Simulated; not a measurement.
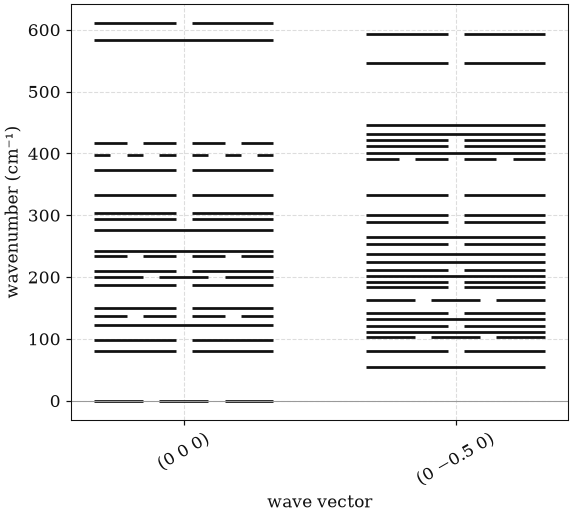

Plotted: phonon frequencies at several wave vectors (in fractions of the reciprocal vectors of the given cell). Imaginary frequencies are drawn as negative.

How it was computed, with an electronic-structure code: harmonic phonon frequencies at the irreducible points of a q mesh with atoms at rest in the given cell, q in fractions of the reciprocal cell vectors, no long-range term at q = 0, imaginary frequencies are negative, the first points where there are many; plane waves with PAW datasets. Level: PBE, no spin polarisation.

Question: For which of these solids was it computed?
A. ScF₃, P-31c (No. 163), 14.9 Å³/atom
B. GeS₂, P4_2/nmc (No. 137), 26.8 Å³/atom
C. ZnCdTe₂, P3m1 (No. 156), 32.8 Å³/atom

Answer: A, ScF₃: modes from 0.0 to 613.5 cm⁻¹. The others give: ZnCdTe₂, modes from 0.0 to 162.5 cm⁻¹; GeS₂, modes from 0.0 to 444.8 cm⁻¹.

For GeS₂, limits of the calculation: response not fully shown to be converged on the k mesh; vibrations at or below zero.

For ZnCdTe₂, limits of the calculation: response not fully shown to be converged on the k mesh; vibrations at or below zero.

Time and hardware: 3 timed runs behind this (PBE phonon) needed 11 to 24 min of wall time each, on 1 to 4 threads of Arm Neoverse V2 or Intel Xeon at 2.7 GHz. Launch command of the longest: `dft run input.yaml --threads 4 --pin off --max-ram 8192MiB --backend cpu --events-out ev --progress --plain --runs-dir out`. The hosts were shared, and the program was a development build.
